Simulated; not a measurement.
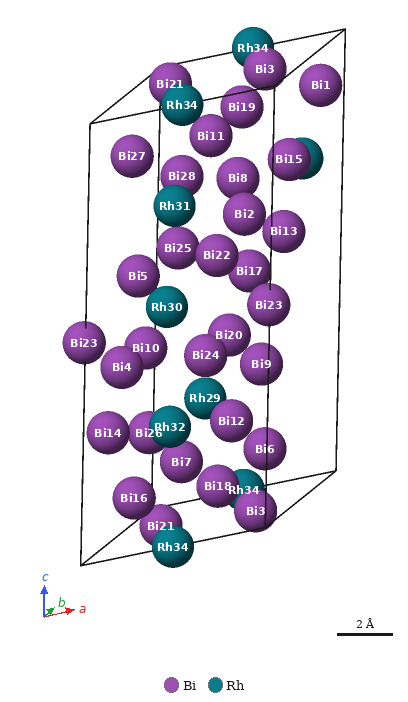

Fig. 1: The starting structure (spheres-only view of the reduced cell, seen slightly off an axis; atoms are numbered from 1 in the order of the input). An atom can appear more than once, as a periodic image.

Geometry relaxation, with input and output: Bi14Rh3 (part 1 of 3)

Bi14Rh3 (Fddd, 34 atoms in the cell), computed with DFT PBEsol, scalar-relativistic, plane waves, PAW, no spin polarisation.

The structure derives from a Materials Project entry. Figures and captions count atoms from 1; the log counts them from 0 in places.

### Output
```
basis.fft_grid_basis auto: the FFT boxes are laid along the combinations [[1, -1, 0], [0, 1, 0], [-1, 1, 1]] of the cell's own vectors, 9.528, 16.438 and 6.932 Å long. The dense box has 64×120×48 points. Along the cell's own vectors, as sized, it would have 125×120×64, 2.60 times as many. basis.fft_grid_basis: typed keeps the cell's own vectors: state it where this run's energies or levels are differenced outside the engine with another run's, or held beside a run that keeps those vectors. Those combinations have planes normal to reciprocal vector 3, as the cell's own vectors have. Each planar average written beside output.write_density, output.write_potential has a row for each plane of the box: 48. The volumetric files lie along those combinations, not along the cell's own vectors: a cube or XSF file states them, and fields.json those of NumPy files.
Engine: dft, x86_64-unknown-linux-gnu
Pseudopotentials: kind: paw
Pseudopotential: Bi, paw, valence charge 15, recommended cutoff 420 eV (normal), Bi.paw
Pseudopotential: Rh, paw, valence charge 17, recommended cutoff 420 eV (normal), Rh.paw
Functional definition: PBEsol
  exchange = pbesol_x
  correlation = pbesol_c
Crystal: 34 atoms, lattice volume = 988.527 Å³
Basis set: ecut = 420 eV, 19359 PW (Γ), FFT grids on a1−a2, a2, −a1+a2+a3, exchange–correlation on 128×240×96 points (8 copies of the dense FFT grid, shifted against one another)
Bands: 314, of which v1, the nominal top of the filled ones, is band 261 counted from 1 (260 counted from 0)
Symmetry: 8 space group operations
Space group: Fddd (ITA 70), of the structure as read, at distance tolerance 1.0e-4 Å
k-points: 46 of 216
Non-local potential: Bi, projectors of the file, l = 0: 2, l = 1: 2, l = 2: 2, l = 3: 2
Non-local potential: Rh, projectors of the file, l = 0: 3, l = 1: 2, l = 2: 2, l = 3: 1
PAW form: soft (Blöchl's): semilocal exchange-correlation on the pseudo side does not see the compensation charge
PAW frozen core: Bi, regenerated for the run's functional, and the local potential with it (the file was generated under x = pbe(κ = 0.804, μ = 0.2195149727645171), c = pbe(β = 0.06672455060314922))
PAW frozen core: Rh, regenerated for the run's functional, and the local potential with it (the file was generated under x = pbe(κ = 0.804, μ = 0.2195149727645171), c = pbe(β = 0.06672455060314922))
PAW one-centre angular grid: Bi, 590 points (default); XC on 64 Gauss nodes
PAW one-centre angular grid: Rh, 590 points (default); XC on 64 Gauss nodes
Initial density: superposition of atomic densities (neutral atoms: chi_scale 0, normalization atom), corrected by the library's trained network
Initial wavefunctions: pseudopotential atomic-orbital guess
Functional: x = pbesol(κ = 0.804, μ = 0.12345679012345678), c = pbesol(β = 0.046)
SCF iter   1: F=—  HF=-380812.461976 eV  |F-HF|=—  |Δ(HF+E_count)|=         —  Δρ=9.29e-3  dr2=1.75e0  ethr=1.77e-3  ⟨swp⟩=6.0  Hψ=52807  notcnv=0  defer=226
preconditioner: auto → Kerker (q_TF=auto, 2.453 Å⁻¹)  [metal: Δε(μ)=0.007 eV  Ē_g=18.038 eV  σ=0.100 eV  W_gap=0.04  n_scr=260 (ndim 8)  ℏωp=25.7 eV  f_vac=0.000  D(μ)=15.94/eV (n_scr^D=88)]
SCF iter   2: F=—  HF=-380812.345323 eV  |F-HF|=—  |Δ(HF+E_count)|=   1.17e-1  Δρ=4.04e-3  dr2=4.32e-1  ethr=3.36e-4  ⟨swp⟩=1.0  Hψ=16652  notcnv=0  defer=363
SCF iter   3: F=—  HF=-380812.307812 eV  |F-HF|=—  |Δ(HF+E_count)|=   3.75e-2  Δρ=7.26e-4  dr2=2.15e-2  ethr=8.28e-5  ⟨swp⟩=2.0  Hψ=14925  notcnv=0  defer=363
SCF iter   4: F=—  HF=-380812.304707 eV  |F-HF|=—  |Δ(HF+E_count)|=   3.11e-3  Δρ=1.99e-4  dr2=1.27e-3  ethr=4.12e-6  ⟨swp⟩=2.0  Hψ=15642  notcnv=0  defer=363
SCF iter   5: F=—  HF=-380812.304592 eV  |F-HF|=—  |Δ(HF+E_count)|=   1.15e-4  Δρ=6.11e-5  dr2=7.48e-5  ethr=2.43e-7  ⟨swp⟩=2.0  Hψ=16355  notcnv=0  defer=363
SCF iter   6: F=—  HF=-380812.305388 eV  |F-HF|=—  |Δ(HF+E_count)|=   7.96e-4  Δρ=1.73e-5  dr2=5.10e-6  ethr=1.43e-8  ⟨swp⟩=2.0  Hψ=18865  notcnv=0  defer=598
SCF iter   7: F=—  HF=-380812.305388 eV  |F-HF|=—  |Δ(HF+E_count)|=   1.43e-7  Δρ=5.43e-6  dr2=4.39e-7  ethr=9.77e-10  ⟨swp⟩=2.2  Hψ=18714  notcnv=0  defer=598
SCF iter   8: F=-380812.305388 eV  HF=-380812.305388 eV  |F-HF|=2.93e-8  |Δ(HF+E_count)|=   1.09e-8  Δρ=1.91e-6  dr2=6.05e-8  ethr=1.92e-11  ⟨swp⟩=15.7  Hψ=117744  notcnv=0
SCF 1 converged in 8 iterations: F = -380812.305388 eV  dr2 = 6.05e-8
  greatest PAW one-centre occupation: 1.000 electrons in one spin orbital (limit 2), on the Rh atom at site 33 (counted from 0), in its partial waves of l = 0
relax step   1: F+E_penalty+E_count = -380812.30538778 eV  Δ(F+E_penalty+E_count) = +0.000e0 eV  max|allowed force component| = 2.328e-1 eV/Å  Δτ_max = 0.0000 Å  P = -3.389 GPa  Ω = 988.527 Å³  (8 SCF iters, dr2 threshold 1.00e-7 eV, accepted)
Crystal: 34 atoms, lattice volume = 881.250 Å³
Basis set: ecut = 420 eV, 17209 PW (Γ), FFT grids on a1−a2, a2, −a1+a2+a3, exchange–correlation on 128×240×96 points (8 copies of the dense FFT grid, shifted against one another)
Initial density: handed on by an earlier stage of this run
Initial wavefunctions: those handed on with the density
iter 1 solved again at ethr=9.78e-5 eV; its pass at ethr=3.10e-3 eV (dr2=5.11e-1 eV) is discarded
SCF iter   1: F=—  HF=-380812.164931 eV  |F-HF|=—  |Δ(HF+E_count)|=         —  Δρ=6.06e-3  dr2=5.25e-1  ethr=9.78e-5  ⟨swp⟩=3.0  Hψ=74362  notcnv=0
preconditioner: auto → Kerker (q_TF=auto, 2.500 Å⁻¹)  [metal: Δε(μ)=0.002 eV  Ē_g=18.495 eV  σ=0.100 eV  W_gap=0.01  n_scr=232 (ndim 8)  ℏωp=27.2 eV  f_vac=0.000  D(μ)=15.68/eV (n_scr^D=92)]
SCF iter   2: F=—  HF=-380812.120830 eV  |F-HF|=—  |Δ(HF+E_count)|=   4.41e-2  Δρ=2.85e-3  dr2=1.17e-1  ethr=9.78e-5  ⟨swp⟩=1.0  Hψ=14444  notcnv=0
SCF iter   3: F=—  HF=-380812.110046 eV  |F-HF|=—  |Δ(HF+E_count)|=   1.08e-2  Δρ=5.38e-4  dr2=4.00e-3  ethr=2.24e-5  ⟨swp⟩=1.9  Hψ=15175  notcnv=0
SCF iter   4: F=—  HF=-380812.109922 eV  |F-HF|=—  |Δ(HF+E_count)|=   1.25e-4  Δρ=1.25e-4  dr2=3.09e-4  ethr=7.67e-7  ⟨swp⟩=2.0  Hψ=17291  notcnv=0
SCF iter   5: F=—  HF=-380812.110663 eV  |F-HF|=—  |Δ(HF+E_count)|=   7.41e-4  Δρ=2.99e-5  dr2=1.68e-5  ethr=5.92e-8  ⟨swp⟩=2.0  Hψ=18237  notcnv=0
SCF iter   6: F=-380812.110659 eV  HF=-380812.110661 eV  |F-HF|=2.12e-6  |Δ(HF+E_count)|=   1.12e-6  Δρ=1.37e-5  dr2=3.13e-6  ethr=6.51e-10  ⟨swp⟩=13.3  Hψ=123260  notcnv=0
SCF 2 converged in 6 iterations: F = -380812.110659 eV  dr2 = 3.13e-6
[... from here on the iterations of each SCF are left out, up to the last one ...]
  Residual-converged pass: ⟨swp⟩=1.0  Hψ=14629  notcnv=0  max |occ|·‖R‖ = 7.0e-9 eV (tolerance 1.0e-8 eV)  dr2=3.13e-6  dr2_onsite=1.35e-7  max |Δocc| = 1.3e-10
relax step   2: F+E_penalty+E_count = -380812.11065936 eV  Δ(F+E_penalty+E_count) = +1.947e-1 eV  max|allowed force component| = 3.137e-1 eV/Å  Δτ_max = 0.0430 Å  P = +4.973 GPa  Ω = 881.250 Å³  energy of the carried Pulay correction = +2.352e-2 eV  (6 SCF iters, dr2 threshold 3.40e-6 eV, rejected (line search))
Crystal: 34 atoms, lattice volume = 942.908 Å³
Basis set: ecut = 420 eV, 18443 PW (Γ), FFT grids on a1−a2, a2, −a1+a2+a3, exchange–correlation on 128×240×96 points (8 copies of the dense FFT grid, shifted against one another)
preconditioner: auto → Kerker (q_TF=auto, 2.472 Å⁻¹)  [metal: Δε(μ)=0.007 eV  Ē_g=18.236 eV  σ=0.100 eV  W_gap=0.04  n_scr=256 (ndim 8)  ℏωp=26.3 eV  f_vac=0.000  D(μ)=16.14/eV (n_scr^D=92)]
SCF 3 converged in 10 iterations: F = -380812.858253 eV  dr2 = 1.75e-10
relax step   3: F+E_penalty+E_count = -380812.85825266 eV  Δ(F+E_penalty+E_count) = -5.529e-1 eV  max|allowed force component| = 4.277e-2 eV/Å  Δτ_max = 0.0147 Å  P = -0.414 GPa  Ω = 942.908 Å³  energy of the carried Pulay correction = +9.683e-3 eV  (10 SCF iters, accepted)
Crystal: 34 atoms, lattice volume = 933.807 Å³
Basis set: ecut = 420 eV, 18279 PW (Γ), FFT grids on a1−a2, a2, −a1+a2+a3, exchange–correlation on 128×240×96 points (8 copies of the dense FFT grid, shifted against one another)
preconditioner: auto → Kerker (q_TF=auto, 2.476 Å⁻¹)  [metal: Δε(μ)=0.002 eV  Ē_g=18.255 eV  σ=0.100 eV  W_gap=0.01  n_scr=248 (ndim 8)  ℏωp=26.5 eV  f_vac=0.000  D(μ)=16.08/eV (n_scr^D=92)]
SCF 4 converged in 6 iterations: F = -380812.840916 eV  dr2 = 3.25e-7
relax step   4: F+E_penalty+E_count = -380812.84091566 eV  Δ(F+E_penalty+E_count) = +1.734e-2 eV  max|allowed force component| = 1.101e-1 eV/Å  Δτ_max = 0.0825 Å  P = +0.051 GPa  Ω = 933.807 Å³  energy of the carried Pulay correction = +1.167e-2 eV  (6 SCF iters, dr2 threshold 4.75e-7 eV, rejected (line search))
Crystal: 34 atoms, lattice volume = 936.563 Å³
Basis set: ecut = 420 eV, 18343 PW (Γ), FFT grids on a1−a2, a2, −a1+a2+a3, exchange–correlation on 128×240×96 points (8 copies of the dense FFT grid, shifted against one another)
preconditioner: auto → Kerker (q_TF=auto, 2.475 Å⁻¹)  [metal: Δε(μ)=0.005 eV  Ē_g=18.255 eV  σ=0.100 eV  W_gap=0.03  n_scr=256 (ndim 8)  ℏωp=26.4 eV  f_vac=0.000  D(μ)=16.36/eV (n_scr^D=92)]
SCF 5 converged in 9 iterations: F = -380812.873074 eV  dr2 = 2.42e-10
relax step   5: F+E_penalty+E_count = -380812.87307352 eV  Δ(F+E_penalty+E_count) = -1.482e-2 eV  max|allowed force component| = 1.215e-2 eV/Å  Δτ_max = 0.0310 Å  P = +0.002 GPa  Ω = 936.563 Å³  energy of the carried Pulay correction = +1.107e-2 eV  (9 SCF iters, accepted)
Crystal: 34 atoms, lattice volume = 936.495 Å³
Basis set: ecut = 420 eV, 18327 PW (Γ), FFT grids on a1−a2, a2, −a1+a2+a3, exchange–correlation on 128×240×96 points (8 copies of the dense FFT grid, shifted against one another)
preconditioner: auto → Kerker (q_TF=auto, 2.475 Å⁻¹)  [metal: Δε(μ)=0.003 eV  Ē_g=18.254 eV  σ=0.100 eV  W_gap=0.02  n_scr=256 (ndim 8)  ℏωp=26.4 eV  f_vac=0.000  D(μ)=16.50/eV (n_scr^D=92)]
SCF 6 converged in 6 iterations: F = -380812.873527 eV  dr2 = 3.18e-9
relax step   6: F+E_penalty+E_count = -380812.87352719 eV  Δ(F+E_penalty+E_count) = -4.537e-4 eV  max|allowed force component| = 2.804e-3 eV/Å  Δτ_max = 0.0051 Å  P = -0.001 GPa  Ω = 936.495 Å³  energy of the carried Pulay correction = +1.108e-2 eV  (6 SCF iters, dr2 threshold 9.23e-9 eV, accepted)
Basis set: ecut = 420 eV, 18327 PW (Γ), FFT grids on a1−a2, a2, −a1+a2+a3, exchange–correlation on 128×216×96 points (8 copies of the dense FFT grid, shifted against one another)
Initial wavefunctions: pseudopotential atomic-orbital guess (no wavefunctions were taken with the density)
iter 1 solved again at ethr=4.37e-8 eV; its pass at ethr=3.10e-3 eV (dr2=2.28e-4 eV) is discarded
SCF iter   1: F=—  HF=-380812.860789 eV  |F-HF|=—  |Δ(HF+E_count)|=         —  Δρ=7.74e-5  dr2=1.05e-5  ethr=4.37e-8  ⟨swp⟩=4.0  Hψ=100797  notcnv=0
SCF iter   2: F=—  HF=-380812.861705 eV  |F-HF|=—  |Δ(HF+E_count)|=   9.16e-4  Δρ=3.98e-5  dr2=2.52e-6  ethr=2.01e-9  ⟨swp⟩=2.1  Hψ=26463  notcnv=0
SCF iter   3: F=—  HF=-380812.861706 eV  |F-HF|=—  |Δ(HF+E_count)|=   8.41e-7  Δρ=4.62e-6  dr2=5.47e-8  ethr=4.82e-10  ⟨swp⟩=2.0  Hψ=23276  notcnv=0
SCF iter   4: F=—  HF=-380812.861706 eV  |F-HF|=—  |Δ(HF+E_count)|=   1.62e-8  Δρ=3.46e-7  dr2=1.52e-9  ethr=1.05e-11  ⟨swp⟩=2.0  Hψ=18937  notcnv=0
iter 5 did not close the SCF: its close was put off for the readings that it lacked (scf_convergence_deferred on its scf_iter line)
SCF iter   5: F=-380812.861706 eV  HF=-380812.861706 eV  |F-HF|=1.75e-10  |Δ(HF+E_count)|=  4.07e-10  Δρ=1.07e-7  dr2=3.32e-10  ethr=1.00e-12  ⟨swp⟩=1.0  Hψ=14444  notcnv=0
SCF iter   6: F=-380812.861706 eV  HF=-380812.861706 eV  |F-HF|=0.00e0  |Δ(HF+E_count)|=  5.82e-11  Δρ=3.79e-8  dr2=5.69e-11  ethr=1.00e-12  ⟨swp⟩=5.8  Hψ=64338  notcnv=0
SCF 7 converged in 6 iterations: F = -380812.861706 eV  dr2 = 5.69e-11
relax step   7: F+E_penalty+E_count = -380812.86170622 eV  Δ(F+E_penalty+E_count) = +1.182e-2 eV  max|allowed force component| = 2.659e-3 eV/Å  Δτ_max = 0.0000 Å  P = +0.003 GPa  Ω = 936.495 Å³  stress off target by 1.40e-2 GPa  SCF on the basis re-selected at this cell (its energy is not comparable with the rows above)  (6 SCF iters)
```

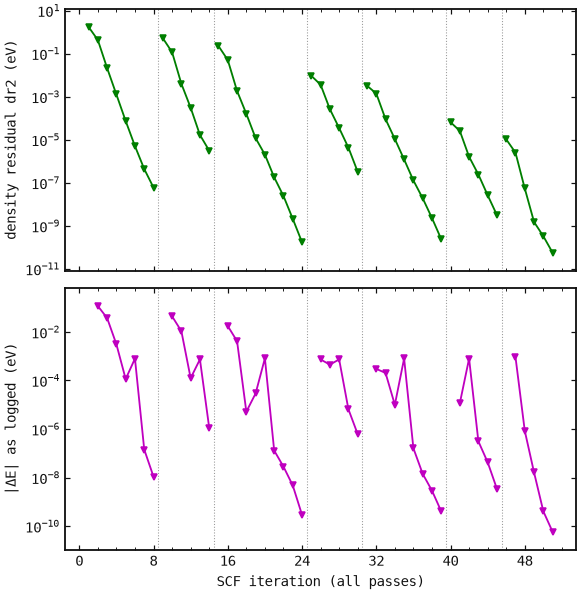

Fig. 2: Convergence of the self-consistent field: density residual dr2 and size of the energy change against the SCF iteration. The dotted lines part the SCF passes of the relaxation: geometry steps, rejected trials and re-solves on a re-selected basis. The 7 passes take 6 to 10 iterations each, 51 in all.

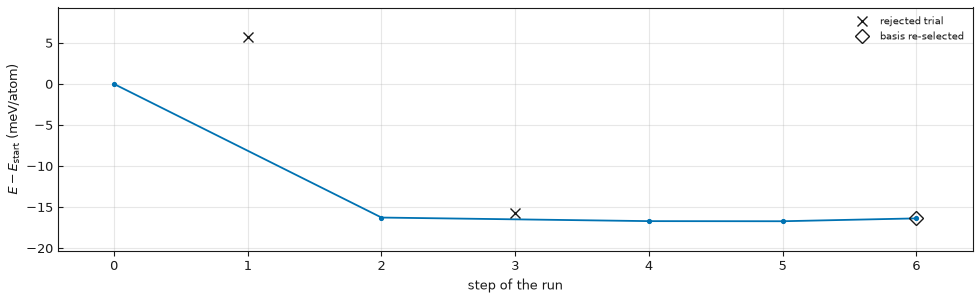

Fig. 3: Progress of the relaxation, step by step (the first geometry is step 0 here and step 1 in the log).

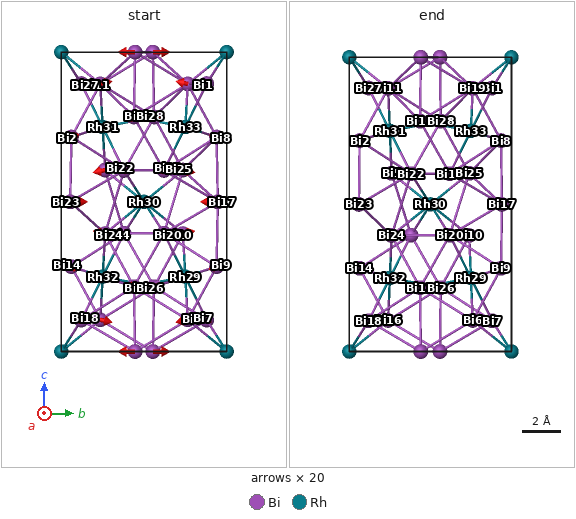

Fig. 4: Before (left) and after (right) the relaxation, at one scale (ball-and-stick view of the reduced cell, along the a axis). The red arrows give the displacements (without the part carried along by the change of the cell), magnified 20 times. The largest moves relative to the cell, 0.048 Å, are those of Bi3, Bi17, Bi21 and Bi23. Rh stays in place. The drawn cell changes as follows: a 6.932 → 6.814 Å (−1.7 %), b 9.528 → 9.345 Å (−1.9 %), c 16.438 → 16.157 Å (−1.7 %); the volume changes by −5.3 %. Distances before and after: Bi10–Bi17 3.579 → 3.476 Å, Bi13–Bi17 3.609 → 3.508 Å, Bi13–Bi22 3.450 → 3.363 Å, Bi11–Bi15 3.748 → 3.660 Å. The space group stays Fddd (No. 70). After 5 geometry steps the energy has fallen by 16.7 meV per atom. Largest force component: 0.23 eV/Å at the start, 0.0027 eV/Å at the end. Pressure: −3.39 GPa at the start and 0.00 GPa at the end. The line search rejected the trial steps at points 1, 3 (counted from 0) and went back. A last SCF at the same geometry on a re-selected plane-wave basis shifts the energy by +0.3 meV per atom. (Atoms are counted from 1 in the order of the input.)

```
basis re-selected at this cell: Δ(F+E_penalty+E_count) = +1.182e-2 eV, ΔP = +0.004 GPa vs the last step (what re-selecting the basis moved, of the pressure what is left beyond the Pulay correction that the steps carried, after the strain that the cell walked since its last selection, with what the two solves' SCF thresholds leave and, on support functions, any second-order correction that the steps lacked; it is no measure of the basis error at this ecutwfc). The dense FFT grid was sized anew with the basis: this SCF ran on 64×108×48 points, the steps before it on 64×120×48, so part of this shift can come from that change (see relax.cell in the input reference). This SCF's stress stands 1.40e-2 GPa from its target on what of the cell is left free (relax.cell.stress_tol is 5.00e-2 GPa) and its largest allowed force component is 2.66e-3 eV/Å (relax.f_tol is 5.00e-3 eV/Å): within both
SCF converged after 6 iterations
Free energy (F): -380812.861706 eV
Harris-Foulkes:  -380812.861706 eV  (|F-HF|=0.00e0)
Internal energy: -380812.779190 eV  (E = F + TS)
E sigma→0 (E₀):  -380812.820448 eV
Entropy (-TS):   -0.082517 eV (-2.427 meV/atom)
Fermi energy:    12.702159 eV
--- Per-component energies (eV) ---
  E_band       = -3313.565840
  E_kinetic    = 11947.436429
  E_local      = -56381.087289  (includes V_loc(G=0)·N_el)
  E_nonlocal   = 17890.939535
  E_hartree    = 19321.489388
  E_xc         = -5541.806380
  E_vxc        = -5718.270227  (∫ρ·V_xc dr)
  E_paw        = -315424.723373  (= ΣΔE_a)
  E_vpaw       = -9695.555529  (= ΣTr[D̂ρ^β])
  E_aug_tail   = -0.007941  (compensation charges beyond the density's cutoff)
  E_ewald      = -52629.189821
  E_core_change = 4.170261  (= ΣΔE_core)
  E_smearing   = -0.082517  (= −TS)
  E_closure    = -0.000000  (closes the sum)
  Σ components = -380812.861706   (vs F -380812.861706, Δ=0.00e0)
--- Forces (eV/Å), atoms counted from 1 ---
  atom   1  Bi     0.00130156    -0.00119045    -0.00033560
  atom   2  Bi    -0.00265934    -0.00153315     0.00009539
  atom   3  Bi    -0.00000000    -0.00047138    -0.00000000
  atom   4  Bi    -0.00130156    -0.00119045    -0.00033560
  atom   5  Bi     0.00011301    -0.00052129    -0.00196259
  atom   6  Bi    -0.00011301    -0.00052129    -0.00196259
  atom   7  Bi    -0.00130156    -0.00119045     0.00033560
  atom   8  Bi     0.00265934     0.00153315     0.00009539
  atom   9  Bi    -0.00265934     0.00153315    -0.00009539
  atom  10  Bi     0.00011301     0.00052129     0.00196259
  atom  11  Bi    -0.00011301     0.00052129     0.00196259
  atom  12  Bi    -0.00265934     0.00153315     0.00009539
  atom  13  Bi    -0.00130156     0.00119045     0.00033560
  atom  14  Bi     0.00265934    -0.00153315    -0.00009539
  atom  15  Bi     0.00265934     0.00153315    -0.00009539
  atom  16  Bi     0.00011301     0.00052129    -0.00196259
  atom  17  Bi     0.00000000    -0.00047138     0.00000000
  atom  18  Bi     0.00130156     0.00119045     0.00033560
  atom  19  Bi     0.00011301    -0.00052129     0.00196259
  atom  20  Bi     0.00130156     0.00119045    -0.00033560
  atom  21  Bi    -0.00000000     0.00047138    -0.00000000
  atom  22  Bi     0.00130156    -0.00119045     0.00033560
  atom  23  Bi     0.00000000     0.00047138     0.00000000
  atom  24  Bi    -0.00011301    -0.00052129     0.00196259
  atom  25  Bi    -0.00011301     0.00052129    -0.00196259
  atom  26  Bi     0.00265934    -0.00153315     0.00009539
  atom  27  Bi    -0.00130156     0.00119045    -0.00033560
  atom  28  Bi    -0.00265934    -0.00153315    -0.00009539
  atom  29  Rh    -0.00000000     0.00000000     0.00000000
  atom  30  Rh    -0.00000000     0.00000000     0.00000000
  atom  31  Rh    -0.00000000     0.00000000     0.00000000
  atom  32  Rh    -0.00000000     0.00000000     0.00000000
  atom  33  Rh    -0.00000000     0.00000000     0.00000000
  atom  34  Rh     0.00000000    -0.00000000    -0.00000000
  max |Σ_I F_I| component: 4.77e-18 eV/Å
--- Stress (GPa, compression-positive) ---
        0.013964       0.000000       0.000000
        0.000000      -0.008086       0.000000
        0.000000       0.000000       0.002442
  P = ⅓ Tr σ = 0.0028 GPa (0.028 kbar)
--- Band table (eV; the first three rows and the last of 46) ---
```

The PBEsol cell relaxation behind this (34 atoms in its input) took 23 min of wall time on 8 threads of Intel Xeon Platinum 8259CL (Skylake/Cascade Lake), with a peak memory of 16 GiB. The command was `dft run input.yaml --threads 8 --pin off --max-ram 22528MiB --backend cpu --events-out ev --progress --plain --runs-dir out`. The host was shared, so the time is rough. The program was a development build.
